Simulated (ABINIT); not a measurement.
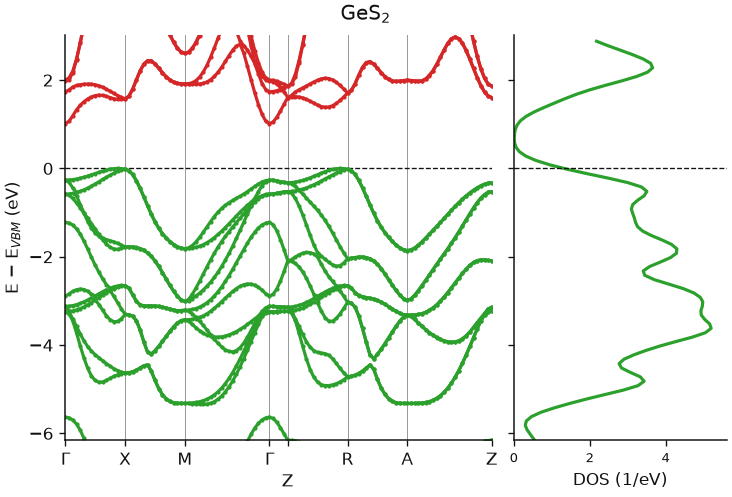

Band structure and density of states. Energies are counted from the top of the valence band. The path runs straight from each named point to the next. The DOS curve is built from the levels of the k mesh with Gaussians 0.55 eV wide, which also blur the band edges; ripples of that width can come from the mesh.

**Which Bravais lattice do the labels of the path belong to?**

A primitive tetragonal lattice: the path Γ–X–M–Γ–Z–R–A–Z runs through the special points of its Brillouin zone.

System: GeS₂, space group P4_2/nmc, 6 atoms in the cell; a = 3.487 Å, c = 11.380 Å (tetragonal axes).

ABINIT; PBEsol, JTH PAW PBE v2.0, no spin polarisation, no spin-orbit coupling, 8×8×3 k mesh, 599 eV cutoff, Fermi-Dirac smearing of 0.05 eV.

**Metal, semiconductor or insulator, and what is the gap?**

A semiconductor. The gap along this path is 1.01 eV and indirect, from the valence-band top between Γ and X to the conduction-band bottom at Γ; the smallest direct gap is 1.28 eV, at Γ. At X the top valence band lies only 0.02 eV lower.

**What are the direct gaps at Γ, R and Z?**

The direct gaps are 1.28 eV at Γ, 1.72 eV at R and 1.93 eV at Z.

**How much do the top valence band and the lowest conduction band disperse along the path?**

The top valence band spans 1.9 eV and the lowest conduction band 2.0 eV.

The PAW data sets were made with another functional. Spin-orbit coupling is left out, which matters for Ge. LDA, GGA and most meta-GGA functionals understate gaps. Most measured crystals of this composition in the Crystallography Open Database have another space group (No. 14).

Run time: the PBEsol band structure behind this (6 atoms in its input) needed 11 min of wall time on one thread of Arm Neoverse V2. The command was `abinit run.abi > log 2>&1`. The host was shared with other jobs.
